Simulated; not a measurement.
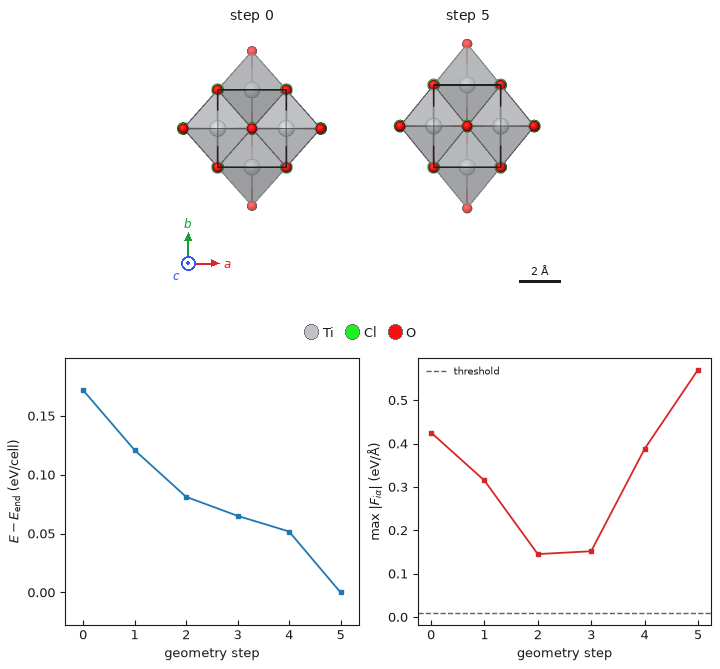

First and last geometry of a relaxation of solid TiClO (set up in Pmmn), with the history of the run. The picture is a polyhedral view of the cell of the calculation, seen along the c axis.

Case: ferromagnetic.

Level of theory: DFT PBE, scalar-relativistic, plane waves, PAW.

The input:
```yaml
crystal:
  lattice:
    - [3.361, 0.0, 0.0]
    - [0.0, 3.786, 0.0]
    - [0.0, 0.0, 8.045]
  atoms:
    - { symbol: Ti, position: [0.0, 0.5, 0.88068], spin: 1.0 }
    - { symbol: Ti, position: [0.5, 0.0, 0.11932], spin: 1.0 }
    - { symbol: Cl, position: [0.5, 0.5, 0.66804] }
    - { symbol: Cl, position: [0.0, 0.0, 0.33196] }
    - { symbol: O, position: [0.0, 0.0, 0.9446] }
    - { symbol: O, position: [0.5, 0.5, 0.0554] }
basis:
  ecutwfc: 420
kpoints:
  mp_grid: { grid: [10, 10, 6] }
hamiltonian:
  xc: pbe
scf:
  occupations: { method: gaussian, width: 0.1 }
  lower_state_search: "off"
output:
  forces: true
  stress: true
  eigenvalues: true
  populations: true
magnetization:
  spin_polarized: true
relax:
  adjacent_minimum: "off"
  f_tol: 0.01
  max_steps: 60
  cell: { stress_tol: 0.05 }
```

Run as
```bash
dft run input.yaml --threads 1 --pin off --max-ram 2560MiB --backend cpu --events-out ev --progress --plain --runs-dir out
```

### Read the history and describe the run.

The run was cut off at its time limit before it had confirmed the relaxation, so the last structure need not be the relaxed one. Over 5 geometry steps the energy falls by 0.172 eV per cell of the calculation. The largest force component goes from 0.43 to 0.57 eV/Å. Pressure: 1.54 GPa at the start and −1.44 GPa at the end. The largest moves relative to the cell, 0.25 Å, are those of Ti1 and Ti2. Ti2 goes along −c. Largest moves by element: Ti 0.25 Å, O 0.21 Å, Cl 0.15 Å. The volume changes by +1.9 %, with a 3.361 → 3.282 Å (−2.3 %), b 3.786 → 4.023 Å (+6.3 %), c 8.045 → 7.897 Å (−1.8 %). Near-neighbour distances that change, for instance: Ti1–Ti2 3.177 → 2.946 Å, Ti1–O6 2.191 → 2.120 Å, Ti1–O5 1.962 → 2.012 Å, Ti1–Cl3 2.398 → 2.418 Å. Among the angles between lasting bonds that change: Ti2–O6–Ti2 149.6° → 177.2°, O5–Ti1–O5 149.6° → 177.2°, Cl3–Ti1–O5 100.8° → 91.0°. The space group stays Pmmn (No. 59). The program noted that the starting moments weren't kept.

Timing: the PBE cell relaxation behind this (6 atoms in its input) was stopped at its time limit after 8.2 min of wall time on one thread of AMD EPYC 7R43 (Zen 3), with a peak memory of 0.92 GiB. The host was shared, and the program was a development build.
